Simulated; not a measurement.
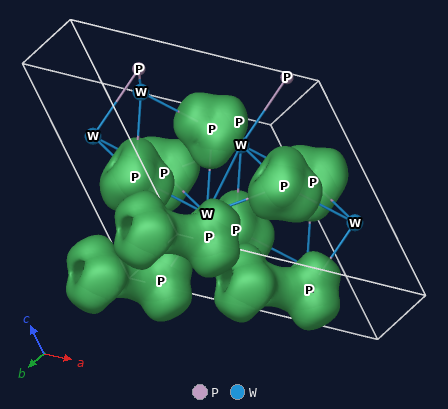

P₂W. Isosurface of the electron localisation function at 0.65 (green), seen at an oblique angle. Only the valence region is drawn (cores and ρ < 0.01 e/Å³ removed). Sticks mark near contacts.

Space group C2/m; started from the P2W prototype; computed pressure about 3 GPa in this cell.

Level of theory: DFT PBE, spin-orbit coupling, plane waves, PAW.

Core electrons are frozen (PAW), and the valence fields are smoothed inside the atomic spheres.

Question: What do the ELF domains correspond to?

Answer: The surface consists of two regions between bonded P–P atoms and four regions wrapped around P (the valence shell of each), counted in one cell of 12 atoms. Any copies at cell faces, edges or corners count once.

Values along the shortest contacts:
P–P (2.19 Å): the ELF peaks at about 0.90 between the atoms. P–W (2.46 Å): the ELF peaks at about 0.90 in the valence shell of P, 0.7 Å from its nucleus, and is about 0.55 at the midpoint.

Question: Does the calculation give a band gap?

Answer: It has no gap at the Fermi level at this level of theory.

Run time: the PBE single point with spin-orbit coupling behind this (6 atoms in its input) took 52 s of wall time on 8 threads of Intel Xeon Platinum 8259CL (Skylake/Cascade Lake), with a peak memory of 2 GiB. The host was shared, and the program was a development build.
